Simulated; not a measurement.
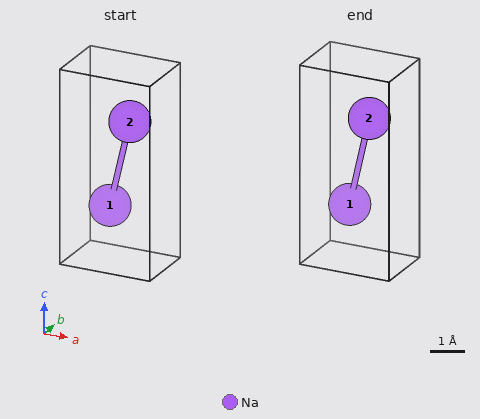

The structure of a crystal of Na (a generated structure, set up in P6_3/mmc) before (left) and after (right) a relaxation, at one scale.

Style: ball-and-stick. Shown: the cell of the calculation, slightly off an axis.

Case: Cu → Na on all its sites, cell and atoms relaxed.

All numbers below come from DFT r2SCAN, scalar-relativistic, plane waves, PAW.

Input file:
```yaml
crystal:
  lattice:
    - [3.7991867724, 0.0, 0.0]
    - [-1.8995933862, 3.2901922587, 0.0]
    - [0.0, 0.0, 6.0040534976]
  atoms:
    - { symbol: Na, position: [0.3333333333, 0.6666666667, 0.25] }
    - { symbol: Na, position: [0.6666666667, 0.3333333333, 0.75] }
basis:
  ecutwfc: 500
kpoints:
  mp_grid: { grid: [12, 12, 8] }
hamiltonian:
  xc: r2scan
scf:
  occupations: { method: gaussian, width: 0.1 }
output:
  forces: true
  stress: true
  eigenvalues: true
relax:
  adjacent_minimum: "off"
  f_tol: 0.01
  max_steps: 60
  cell: { stress_tol: 0.1 }
```

Run as
```bash
dft run input.yaml --threads 1 --pin off --max-ram 2560MiB --backend cpu --events-out ev --progress --plain --runs-dir out
```

### What changed between the two?

The energy falls by 0.7 meV per atom in 2 accepted moves (3 points after the start). All forces vanish by symmetry, so only the cell relaxes. The pressure goes from 0.05 to −0.01 GPa. The SCF was repeated once at an unchanged geometry on a basis and grid sized afresh for the cell, which shifted the energy by less than 0.05 meV per atom at most. No atom moves by more than 0.005 Å relative to the cell. Cell: a = b 3.799 → 3.771 Å (−0.7 %), c 6.004 → 6.134 Å (+2.2 %). Volume +0.7 %. Some distances before and after: Na1–Na2 3.718 → 3.761 Å, Na1–Na1 3.799 → 3.771 Å. The space group stays P6_3/mmc (No. 194). Cost: 36 s on 1 thread of AMD EPYC 7R43 64-Core Processor (Zen 3), with other jobs on the host, peak memory 0.63 GiB.
